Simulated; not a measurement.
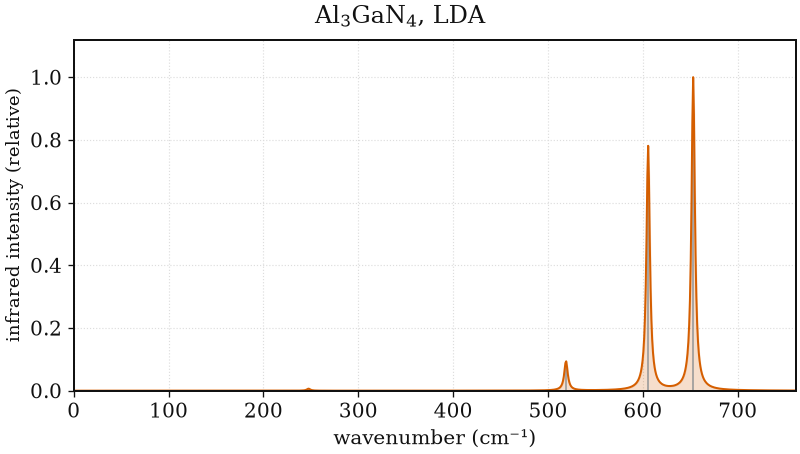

The figure shows the infrared spectrum of the zone-centre phonons for Al₃GaN₄, space group P-43m (No. 215). Lines are broadened by Lorentzians of 4.4 cm⁻¹ full width; the spectrum is scaled to its strongest line. These are zero-field (TO) frequencies; inactive modes don't show.

The given structure:
```cif
data_structure
_symmetry_space_group_name_H-M 'P 1'
_symmetry_Int_Tables_number 1
_cell_length_a 4.3992
_cell_length_b 4.3992
_cell_length_c 4.3992
_cell_angle_alpha 90.000
_cell_angle_beta 90.000
_cell_angle_gamma 90.000
_cell_volume 85.14
loop_
_atom_site_label
_atom_site_type_symbol
_atom_site_fract_x
_atom_site_fract_y
_atom_site_fract_z
_atom_site_occupancy
Al1 Al 0.50000 0.50000 0.00000 1
Al2 Al 0.50000 0.00000 0.50000 1
Al3 Al 0.00000 0.50000 0.50000 1
Ga1 Ga 0.00000 0.00000 0.00000 1
N1 N 0.74492 0.74492 0.25508 1
N2 N 0.74492 0.25508 0.74492 1
N3 N 0.25508 0.74492 0.74492 1
N4 N 0.25508 0.25508 0.25508 1
```

Method: infrared-active and silent optical phonons at the zone centre of an insulator with atoms at rest in the given cell, intensity summed over the level, zero macroscopic field, imaginary frequencies are negative; PAW. Level: LDA, no spin polarisation.

- wave cutoff: 420 eV
- k mesh: 6×6×6
- occupations: fixed
- volume relative to the relaxed cell: 1.02

Question: Which are the strongest infrared lines?

Answer: The strongest infrared line is at 653.0 cm⁻¹, followed by 605.5 (78 % of it) and 518.9 (9 % of it).

Cost: the LDA phonon run behind this took 1.7 min (wall time) on 2 threads of virtual AMD Turin (Zen 5), with a peak memory of 1.4 GiB. Launch command: `dft run input.yaml --threads 2 --pin off --max-ram 6144MiB --backend cpu --events-out ev --progress --plain --runs-dir out`. The host was shared with other jobs. The program was a development build.
